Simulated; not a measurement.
RbBr: GW calculation

- system: RbBr (2 atoms in the cell)
- method: DFT, PBE, plane waves, PAW, no spin polarisation

The structure derives from an entry of the Crystallography Open Database. The geometry comes from this level: r2SCAN. It belongs to a series of runs on one base structure; here: G0W0 settings.

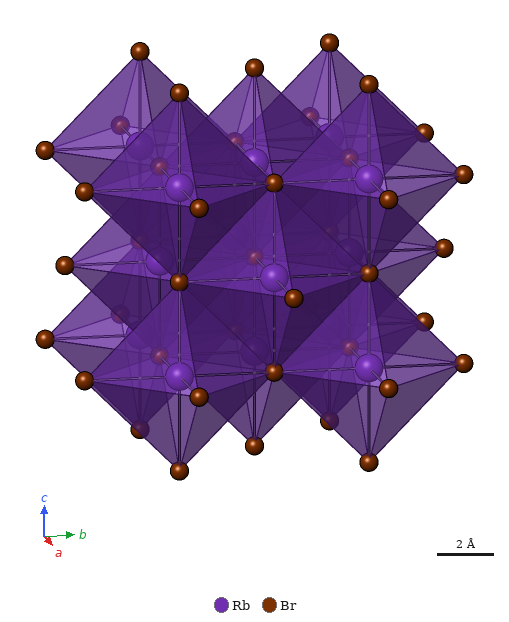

The structure as given in the input (polyhedral view of the cell 4 times as large as that of the calculation, set on its symmetry axes, seen slightly off an axis; polyhedra are completed across the faces of the cell).

## Input
```yaml
crystal:
  lattice:
    - [0.0, 3.4608320474, 3.4608320474]
    - [3.4608320474, 0.0, 3.4608320474]
    - [3.4608320474, 3.4608320474, 0.0]
  atoms:
    - { symbol: Rb, position: [0.0, 0.0, 0.0] }
    - { symbol: Br, position: [0.5, 0.5, 0.5] }
kpoints:
  mp_grid: { grid: [2, 2, 2] }
hamiltonian:
  xc: pbe
scf:
  occupations: { method: fixed }
gw:
  n_empty_bands: 15
  ecut_chi: 60
  qp_bands: [v1, c1]
  qp_kpoints: band_edges
  screening: { model: contour_deformation }
```

Launch command:
```bash
dft run input.yaml --threads 4 --pin off --max-ram 3686MiB --backend cpu --events-out ev --progress --plain --runs-dir out
```

## What the program printed
```
Engine: dft, aarch64-unknown-linux-gnu
Pseudopotentials: kind: paw
Pseudopotential: Rb, paw, valence charge 9, recommended cutoff 420 eV (normal), Rb.paw
Pseudopotential: Br, paw, valence charge 7, recommended cutoff 420 eV (normal), Br.paw
Functional definition: PBE
  parameter kappa = 0.804
  parameter beta = 0.06672455060314922
  exchange = pbe_x(kappa = kappa, mu = beta*pi^2/3)
  correlation = pbe_c(beta = beta)
Crystal: 2 atoms, lattice volume = 82.903 Å³
Basis set: ecut = 420 eV, 1639 PW (Γ)
Bands: 12, of which v1, the nominal top of the filled ones, is band 8 counted from 1 (7 counted from 0)
Symmetry: 48 space group operations
Space group: Fm-3m (ITA 225), of the structure as read, at distance tolerance 4.4e-5 Å
k-points: 3 of 8
Non-local potential: Rb, projectors of the file, l = 0: 3, l = 1: 2, l = 2: 2
Non-local potential: Br, projectors of the file, l = 0: 2, l = 1: 2, l = 2: 2
PAW form: soft (Blöchl's): semilocal exchange-correlation on the pseudo side does not see the compensation charge
PAW one-centre angular grid: Rb, 110 points (default); XC on 64 Gauss nodes
PAW one-centre angular grid: Br, 110 points (default); XC on 64 Gauss nodes
Initial density: superposition of atomic densities (neutral atoms: chi_scale 0, normalization atom), corrected by the library's trained network
Initial wavefunctions: pseudopotential atomic-orbital guess
Functional: x = pbe(κ = 0.804, μ = 0.2195149727645171), c = pbe(β = 0.06672455060314922)
SCF iter   1: F=—  HF=-6054.001486 eV  |F-HF|=—  |Δ(HF+E_count)|=         —  Δρ=9.25e-4  dr2=1.78e-3  ethr=1.77e-3  ⟨swp⟩=5.7  Hψ=201  notcnv=0  defer=4
preconditioner: auto → none  [insulator: Δε(μ)=4.284 eV  Ē_g=13.422 eV  n_scr=14 (ndim 8)  ℏωp=15.3 eV  f_vac=0.087  ε∞_Penn≈2.3]
SCF iter   2: F=—  HF=-6054.001605 eV  |F-HF|=—  |Δ(HF+E_count)|=   1.19e-4  Δρ=3.69e-4  dr2=1.13e-4  ethr=1.11e-5  ⟨swp⟩=3.7  Hψ=105  notcnv=0  defer=4
SCF iter   3: F=—  HF=-6054.001608 eV  |F-HF|=—  |Δ(HF+E_count)|=   3.56e-6  Δρ=1.39e-4  dr2=1.76e-5  ethr=7.08e-7  ⟨swp⟩=2.0  Hψ=57  notcnv=0  defer=4
SCF iter   4: F=—  HF=-6054.001627 eV  |F-HF|=—  |Δ(HF+E_count)|=   1.85e-5  Δρ=1.60e-5  dr2=3.74e-7  ethr=1.10e-7  ⟨swp⟩=2.0  Hψ=61  notcnv=0  defer=4
iter 5 did not close the SCF: its close was put off for the readings that it lacked (scf_convergence_deferred on its scf_iter line)
SCF iter   5: F=-6054.001627 eV  HF=-6054.001627 eV  |F-HF|=2.62e-9  |Δ(HF+E_count)|=   7.08e-8  Δρ=3.80e-6  dr2=1.07e-8  ethr=2.34e-9  ⟨swp⟩=2.0  Hψ=53  notcnv=0  defer=4
SCF iter   6: F=-6054.001627 eV  HF=-6054.001627 eV  |F-HF|=6.29e-10  |Δ(HF+E_count)|=   3.69e-9  Δρ=8.41e-7  dr2=9.72e-10  ethr=6.67e-11  ⟨swp⟩=4.0  Hψ=168  notcnv=0
SCF 1 converged in 6 iterations: F = -6054.001627 eV  dr2 = 9.72e-10
  greatest PAW one-centre occupation: 0.973 electrons in one spin orbital (limit 2), on the Rb atom at site 0 (counted from 0), in its partial waves of l = 0
NSCF: frozen V_eff on 3 k-points
G₀W₀ screening: q 1/3
G₀W₀ screening: q 2/3
G₀W₀ screening: q 3/3
G₀W₀ self-energy: k 1/3
G₀W₀ self-energy: k 2/3
G₀W₀ self-energy: k 3/3
NSCF: frozen V_eff on 1 k-points
NSCF: frozen V_eff on 1 k-points
SCF converged after 6 iterations
Free energy (F): -6054.001627 eV
Harris-Foulkes:  -6054.001627 eV  (|F-HF|=6.29e-10)
Internal energy: -6054.001627 eV  (E = F + TS)
E sigma→0 (E₀):  -6054.001627 eV
Fermi energy:    1.080791 eV
--- Per-component energies (eV) ---
  E_band       = -110.197684
  E_kinetic    = 327.467538
  E_local      = -811.690998  (includes V_loc(G=0)·N_el)
  E_nonlocal   = 243.302828
  E_hartree    = 210.638088
  E_xc         = -396.374762
  E_vxc        = -242.083107  (∫ρ·V_xc dr)
  E_paw        = -4864.535477  (= ΣΔE_a)
  E_vpaw       = -48.470227  (= ΣTr[D̂ρ^β])
  E_aug_tail   = -0.000001  (compensation charges beyond the density's cutoff)
  E_ewald      = -762.808843
  E_smearing   = -0.000000  (= −TS)
  E_closure    = -0.000000  (closes the sum)
  Σ components = -6054.001627   (vs F -6054.001627, Δ=0.00e0)
--- Band table (eV) ---
  k-point 0: bands = ["-23.4727", "-11.0557", "-7.5424", "-7.5424", "-7.5424", "1.0808", "1.0808", "1.0808", "5.3410", "8.3085", "8.3085", "8.3085"]
  k-point 1: bands = ["-23.4648", "-11.0939", "-7.5498", "-7.5498", "-7.4994", "0.1349", "0.7496", "0.7496", "7.7919", "8.6719", "10.4284", "10.4284"]
  k-point 2: bands = ["-23.4625", "-11.0053", "-7.7030", "-7.6060", "-7.6060", "0.6109", "0.9221", "0.9221", "6.6851", "8.0590", "10.1169", "10.1771"]
--- G₀W₀: contour deformation, 5 samples at zero and on the imaginary axis and 1 off it, 8 q-points, 15 empty bands' worth ---
  eigenvalues of the whole cell's RPA ε∞ on this k-mesh (on a slab, of 1 + 4πα/V) = 2.5966, 2.5966, 2.5966; static W/v taken at q = 0 is 0.385118
  bands read: the sum over 23 bands ends inside a degenerate multiplet in 1 slot, whose members it reads at an even weight; the widest, k=1: bands 23 to 24 (counted from 1) at 1/2 each
  gw.qp_kpoints: band_edges: 3 of 3 stored k-points solved, in 1 pass; an edge of the gap read off the rows below is read off those points alone
    ik  band        ε_KS         Σx   Σc(E_QP)       V_xc       Z   E_QP_lin       E_QP  E_QP is
     0     8      1.0808   -19.5115     3.0302   -15.3801  0.8043    -0.0410    -0.0204  root
     0     9      5.3410    -3.8193    -2.6184    -7.5010  0.8525     6.4196     6.4043  root
     1     8      0.7496   -18.8360     3.0104   -14.6661  0.8030    -0.4332    -0.4099  root
     1     9      7.7919    -3.5770    -2.5401    -7.2158  0.8500     8.9082     8.8906  root
     2     8      0.9221   -19.3041     3.0076   -15.1587  0.8045    -0.2378    -0.2157  root
     2     9      6.6851    -2.9263    -2.4353    -6.5798  0.8538     7.9243     7.9034  root
```

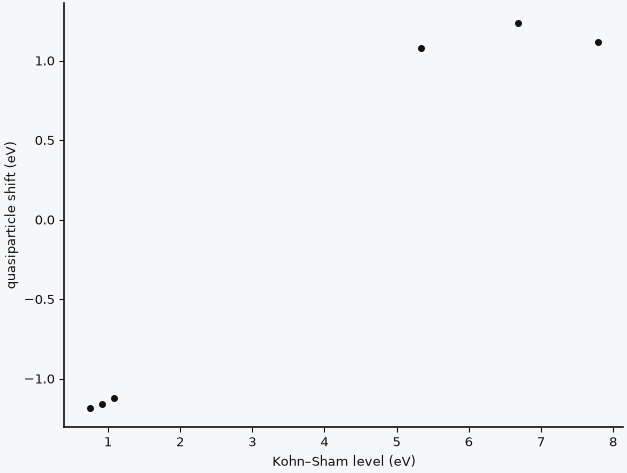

Quasiparticle corrections (linearised) against the Kohn–Sham levels, for the bands and k-points computed. On this mesh the gap goes from 4.26 to 6.42 eV.

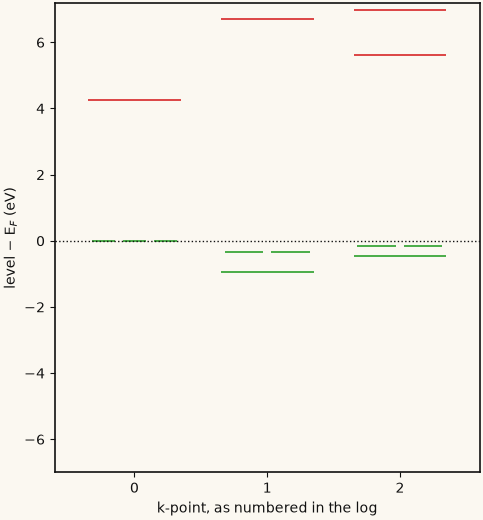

Kohn–Sham levels near the Fermi level (dotted) at the few k-points that the log prints; levels within 0.02 eV of each other stand side by side. Among these points the highest filled and lowest empty levels are 4.26 eV apart, which is the gap on the mesh.

## Key numbers

```tsv
quantity	value
outcome	converged
space group (tolerance 0.01 Å)	Fm-3m (225)
electrons treated	16
free energy	−6054.0016 eV
Fermi energy	1.081 eV
gap on the k-point mesh	4.26 eV
quasiparticle gap on the mesh	6.42 eV
hardware	4 threads of Arm Neoverse N1, 98 GiB of memory available, shared host
wall time	1 s (CPU time 2.4 s)
peak memory	0.28 GiB
```

## Notes

Settings chosen away from the usual ones: G0W0 settings. The GW levels are not extrapolated in basis or mesh. The k-point mesh is coarse for a cell of this size, so the results may not be converged.
